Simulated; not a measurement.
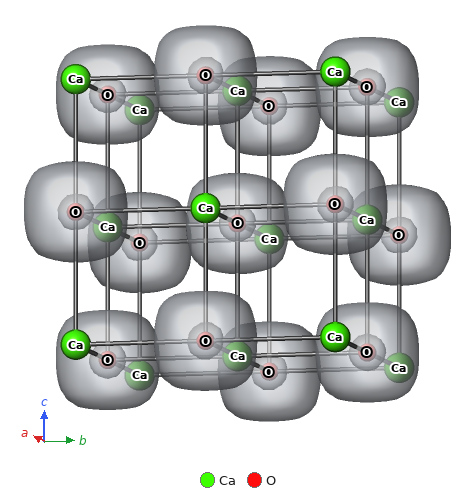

Figure. CaO. Isosurface of the ELF at 0.65 (grey), seen at an oblique angle. Only the valence region is drawn (cores and ρ < 0.01 e/Å³ removed). Sticks mark near contacts.

Space group Fm-3m; a cell that goes back to a database of computed crystals (as listed there, or changed since), not necessarily the ambient phase; started from the database structure prototype, which need not be the ambient phase.

Theory: DFT, r2SCAN+rVV10, plane waves, PAW.

Core electrons are frozen (PAW), and the valence fields are smoothed inside the atomic spheres.

What do the ELF domains correspond to?

At this value the surface marks out four regions wrapped around O (the valence shell of each), counted in one cell of 8 atoms. Any copies at cell faces, edges or corners count once.

Values along some short contacts:
Ca–O (2.39 Å): the ELF is about 0.10 at the midpoint (a largely ionic contact).

Does the calculation give a band gap?

It is gapped, with a Kohn–Sham gap of 4.2 eV on the k-point mesh (the band edges may lie off the mesh, which would make the gap smaller).

Run time: the r2SCAN+rVV10 single point behind this (2 atoms in its input) took 2.4 s of wall time on 2 threads of AMD EPYC 7R13 (Zen 3), with a peak memory of 0.56 GiB. Command: `dft run input.yaml --threads 2 --pin off --max-ram 29491MiB --backend cpu --events-out ev --progress --plain --runs-dir out`. The host was shared, and the program was a development build.
